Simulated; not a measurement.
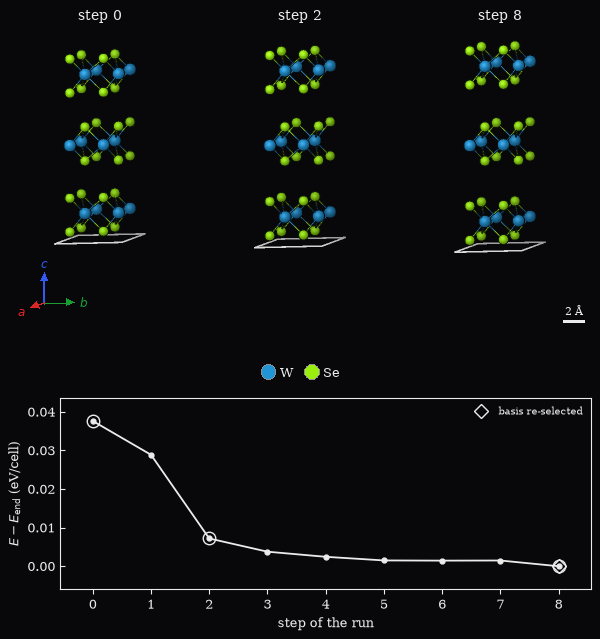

Frames of a relaxation of a crystal of WSe2 (set up in P-6m2), marked on the history of the run. The picture is a ball-and-stick view of the 2 × 2 repeat of the cell, outlined in the plane, without the vacuum, seen slightly off an axis.

All numbers below come from DFT PBE, scalar-relativistic, plane waves, PAW. (plane-wave cutoff 420 eV; k-point mesh 12 × 12 × 1; occupations gaussian; smearing width 0.02 eV; no spin polarisation; cell and atoms relaxed; force threshold 0.005 eV/Å; at most 80 steps)

Question: What happens along the run?

Answer: The largest moves, 0.81 Å, are those of Se atoms. By element the largest moves are Se 0.81 Å, W 0.79 Å. In the plane the drawn cell goes a 6.636 → 6.641 Å (+0.1 %), b 6.636 → 6.641 Å (+0.1 %). Among the contacts that change: Se–W 2.536 → 2.548 Å. The space group stays P-6m2 (No. 187). The energy falls by 37.6 meV per cell of the calculation in 7 accepted moves (8 points after the start). The largest force component goes from 0.29 to under 0.0001 eV/Å. At 1 point the geometry stayed and the basis and grid were re-selected for the new cell (energy shift of 1.5 meV per cell of the calculation at most each time). Energy changes below include the shifts from bases selected anew. From step 0 to 2: Se atoms move most (0.36 Å), energy −30.4 meV per cell of the calculation. From step 2 to 8: W and Se atoms move most (0.45 Å), energy −7.2 meV per cell of the calculation.

```
step  E − E(0), meV/atom  largest force component, eV/Å                      note
   0                0.00                         0.2899                          
   1               -0.97                         0.3509                          
   2               -3.38                         0.0333                          
   3               -3.76                         0.0251                          
   4               -3.91                         0.0180                          
   5               -4.02                         0.0032                          
   6               -4.02                         0.0011                          
   7               -4.02                         0.0001                          
   8               -4.18                         0.0001  same geometry, new basis
```

Limits of the set-up: without a dispersion correction the spacing of layers or molecules that only dispersion holds together is unreliable.

Time and hardware: a run of the PBE cell relaxation behind this (9 atoms in its input) needed 2.2 min (wall time) on 2 threads of Intel Xeon 6975P-C (Granite Rapids), with a peak memory of 0.88 GiB. The command was `dft run input.yaml --threads 2 --pin off --max-ram 5120MiB --backend cpu --events-out ev --progress --plain --runs-dir out`. The host was shared with other jobs. The program was a development build.
